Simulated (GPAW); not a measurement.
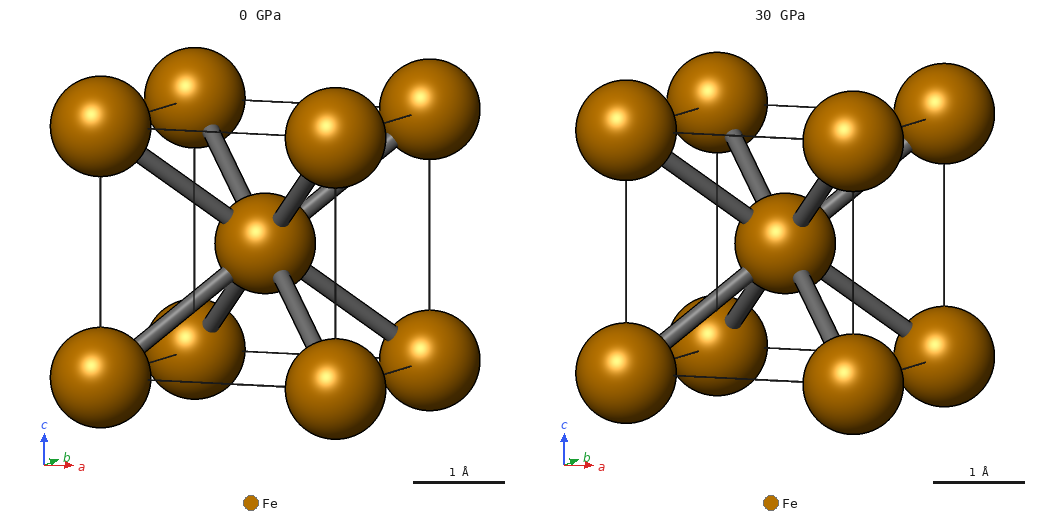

Fe, body-centred cubic (W type), space group Im-3m (No. 229), relaxed (cell and atoms) under a series of hydrostatic pressures; the conventional cell is drawn at the lowest and the highest, to one scale (sticks follow a distance rule). The start was a structure as deposited in the Crystallography Open Database.

Alike in all runs: GPAW 26.7.0; functional PBEsol; potentials PAW data sets generated in the run's folder for this functional; cutoff 600 eV; k mesh 13 × 13 × 13 on the run's cell of 1 atom; occupations fermi-dirac, width 0.05 eV; collinear spin, ferromagnetic start; no spin-orbit coupling.

| pressure (GPa) | volume (Å³/atom) | a (Å) | moment (μB/atom) |
| --- | --- | --- | --- |
| -0.2 | 10.948 | 2.798 | 2.07 |
| 1.9 | 10.852 | 2.789 | 2.06 |
| 4.8 | 10.719 | 2.778 | 2.04 |
| 10.0 | ? | ? | ? |
| 20.0 | 10.176 | 2.730 | 1.99 |
| 29.9 | 9.894 | 2.705 | 1.97 |

### Fit a third-order Birch-Murnaghan equation to the rows given and use it to fill in the volume that is left out.

The fit gives V0 = 10.94 Å³/atom, B0 = 225 GPa and B0′ = 5.6, which puts the volume at 10.0 GPa at 10.51 Å³/atom. The run gave volume 10.507 Å³/atom; a 2.760 Å; moment 2.01 μB/atom.

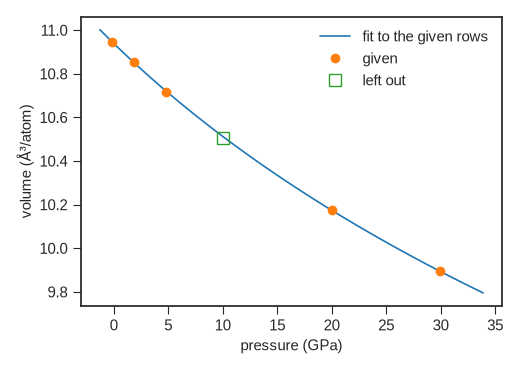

Volume against pressure, with the fit. The structure was kept in its own symmetry, so a change to another phase within this range wouldn't be seen.

Caveat: each step starts from the last one's moments, so a moment once lost doesn't come back; later steps reuse the first step's grids.

Time and hardware: 6 timed runs behind this (PBEsol cell relaxation) needed 80 to 92 s of wall time each (median 82 s), on one thread of Arm Neoverse V1. The hosts were shared with other jobs, which can slow a run.
